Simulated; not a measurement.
Structure data:

```
CELL_PARAMETERS angstrom
3.00472 0.00000 0.00000
-1.50236 2.60217 0.00000
0.00000 0.00000 6.02769
ATOMIC_POSITIONS crystal
Ta 0.33333 0.66667 0.03349
Ta 0.66667 0.33333 0.53349
N 0.33333 0.66667 0.35151
N 0.66667 0.33333 0.85151
```

What does this file describe?

Formula: TaN. The symmetry is that of P6_3mc (No. 186), on a primitive hexagonal lattice. Counting shared atoms by their share gives 2 Ta, 2 N, or 4 atoms. Ta is coordinated by six Ta and four N (3.00 Å to Ta, 1.92 to 2.05 Å to N). About every N there are four Ta at 1.92 to 2.05 Å. Some metal-metal contacts may not be counted. The bonds build a three-dimensional framework.

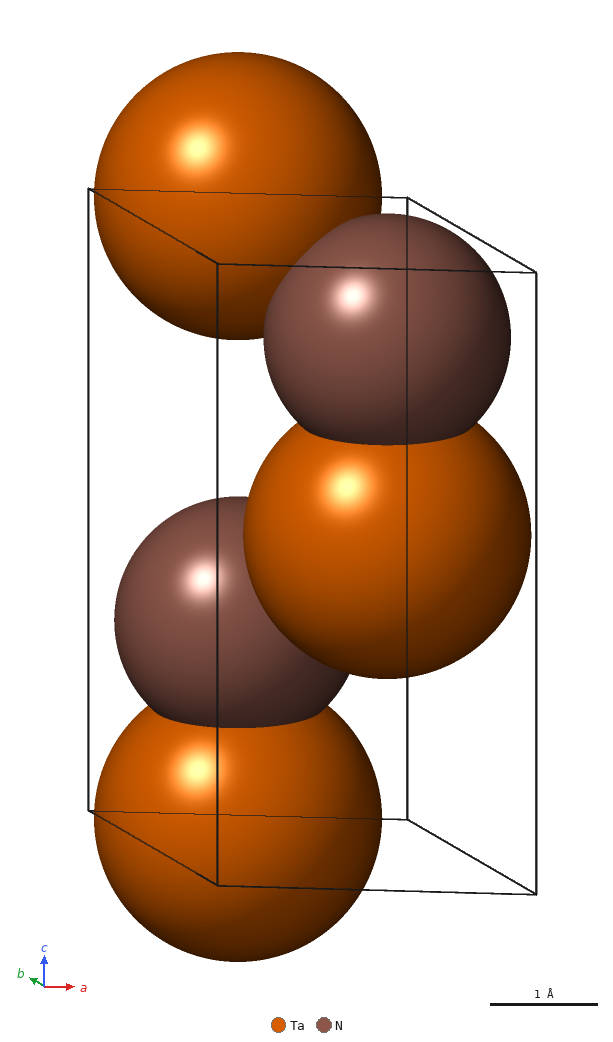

A space-filling rendering, viewed slightly off an axis. The conventional unit cell is drawn as a box.

The structure was taken from a structure based on an entry of the Crystallography Open Database. It was relaxed at fixed volume with the program, DFT r2SCAN, scalar-relativistic, plane waves, PAW.

At this level of theory the cell isn't at rest (compressed, at 29 GPa), so its distances can differ from those at equilibrium, the more so the softer the solid.

The r2SCAN fixed-volume relaxation behind this (4 atoms in its input) took 82 s of wall time on one thread of Intel Xeon 6975P-C (Granite Rapids), with a peak memory of 0.69 GiB. Command: `dft run input.yaml --threads 1 --pin off --max-ram 2560MiB --backend cpu --events-out ev --progress --plain --runs-dir out`. The host was shared, and the program was a development build.
